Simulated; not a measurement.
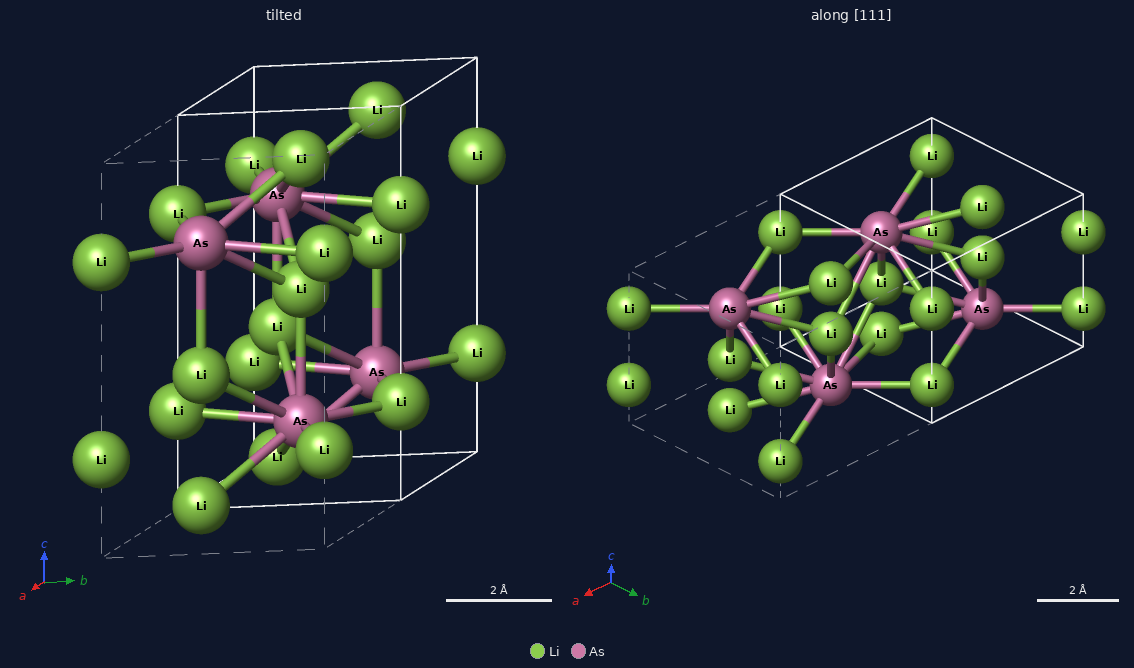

Ball-and-stick representation of a periodic structure, projected slightly off an axis and along [111]. Solid lines give the conventional unit cell, repeated here 2×1×1 times.

- Its composition is Li3As.
- Space group: P6_3/mmc (No. 194). Lattice: primitive hexagonal.
- It has 8 atoms to the cell (6 Li, 2 As).
- Each As atom has eleven Li at about 2.5 to 2.8 Å around it.
- The bonds build a three-dimensional framework.

The initial geometry was a structure listed in the Materials Project. Earlier steps of the study may have refined or changed the cell and positions. It was the input of a calculation with the program.

Time and hardware: the r2SCAN single point behind this took 16 s of wall time on 2 threads of AMD EPYC 7R13 (Zen 3). Shared host; development build.
